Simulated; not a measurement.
System: Ge.

```xyz
16
Lattice="0.0000 0.0000 -6.6027 1.9978 -3.4603 0.0000 -12.8530 -7.4207 0.0000" Properties=species:S:1:pos:R:3 pbc="T T T"
Ge   -1.4319   -0.8267   -6.1869
Ge   -9.4232   -7.7474   -6.1869
Ge   -7.4254   -4.2871   -6.1869
Ge   -3.4297   -4.2870   -6.1869
Ge   -1.4320   -3.1336   -2.8855
Ge  -11.4210   -6.5939   -2.8855
Ge   -7.4254   -6.5940   -2.8855
Ge   -5.4276   -3.1336   -2.8855
Ge   -1.4319   -0.8267   -3.7172
Ge   -9.4232   -7.7474   -3.7172
Ge   -7.4254   -4.2871   -3.7172
Ge   -3.4297   -4.2870   -3.7172
Ge   -1.4320   -3.1336   -0.4158
Ge  -11.4210   -6.5939   -0.4158
Ge   -7.4254   -6.5940   -0.4158
Ge   -5.4276   -3.1336   -0.4158
```

Space group Pmma; a cell that goes back to a database of computed crystals (as listed there, or changed since), not necessarily the ambient phase; not relaxed (largest force 1.0 eV/Å).

Theory: DFT r2SCAN, scalar-relativistic, plane waves, PAW.

Q: What will maps of the valence pseudo-density and electron localisation function show?

A: Ge–Ge (2.47 Å): the density is about 0.48 e/Å³ at the midpoint; the ELF peaks at about 0.80 between the atoms.

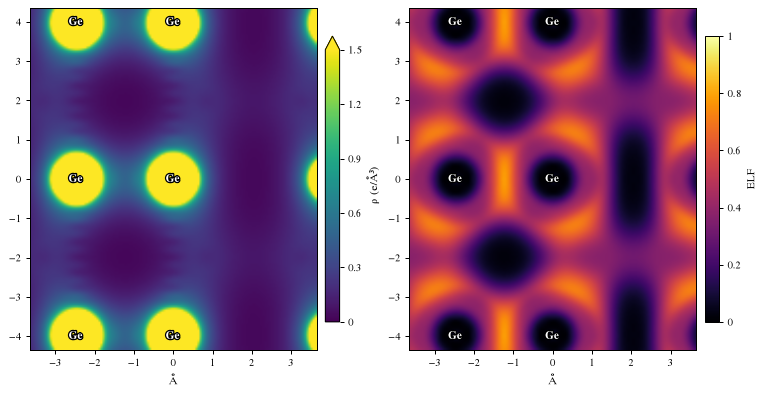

Computed valence pseudo-density and electron localisation function on the (001) plane of the conventional cell, in this order. 

The density is the valence pseudo-density of a PAW calculation; it isn't the true density close to the nuclei.

Run time: the r2SCAN single point behind this (16 atoms in its input) needed 56 s (wall time) on 2 threads of Intel Xeon 6975P-C (Granite Rapids), with a peak memory of 2.5 GiB. Command: `dft run input.yaml --threads 2 --pin off --max-ram 5120MiB --backend cpu --events-out ev --progress --plain --runs-dir out`. The host was shared with other jobs. The program was a development build.
